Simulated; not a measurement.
The coordinates of a crystal:

```cif
data_structure
_symmetry_space_group_name_H-M 'P m -3 m'
_symmetry_Int_Tables_number 221
_cell_length_a 2.8194
_cell_length_b 2.8194
_cell_length_c 2.8194
_cell_angle_alpha 90.000
_cell_angle_beta 90.000
_cell_angle_gamma 90.000
_cell_volume 22.41
loop_
_atom_site_label
_atom_site_type_symbol
_atom_site_symmetry_multiplicity
_atom_site_Wyckoff_symbol
_atom_site_fract_x
_atom_site_fract_y
_atom_site_fract_z
_atom_site_occupancy
Al1 Al 1 a 0.00000 0.00000 0.00000 1
Co1 Co 1 b 0.50000 0.50000 0.50000 1
```

Question: What crystal do these data define?

Answer: The compound is AlCo. The atoms follow space group Pm-3m (No. 221); the Bravais lattice is primitive cubic. Among the common structure types it is caesium chloride (CsCl, B2) type. With Z = 1, the cell contains 1 Al, 1 Co. Each Al has eight Co in a cubic arrangement at 2.44 Å. About every Co there are eight Al in a cubic arrangement at 2.44 Å. The bonds build a three-dimensional framework.

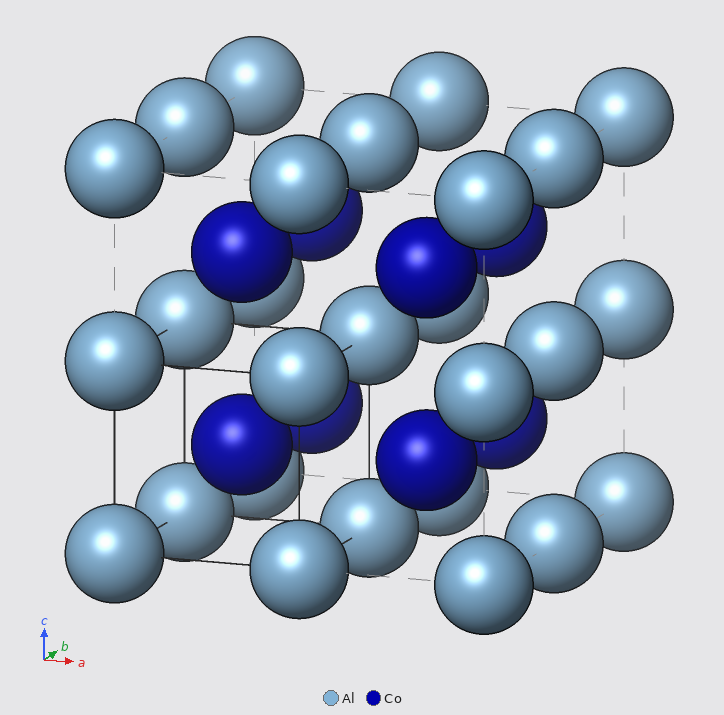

Structure drawing (spheres-only), viewed slightly off an axis. The picture spans 2×2×2 cells, one conventional unit cell being drawn with solid lines.

It derives from a structure based on an entry of the Materials Project. Earlier steps of the study may have refined or changed the cell and positions. A calculation with the program used it as input.

The PBEsol single point behind this (2 atoms in its input) took 2.8 s of wall time on 4 threads of AMD EPYC (Zen 3), with a peak memory of 0.3 GiB. Command: `dft run input.yaml --threads 4 --pin off --max-ram 8192MiB --backend cpu --events-out ev --progress --plain --runs-dir out`. The host was shared, and the program was a development build.
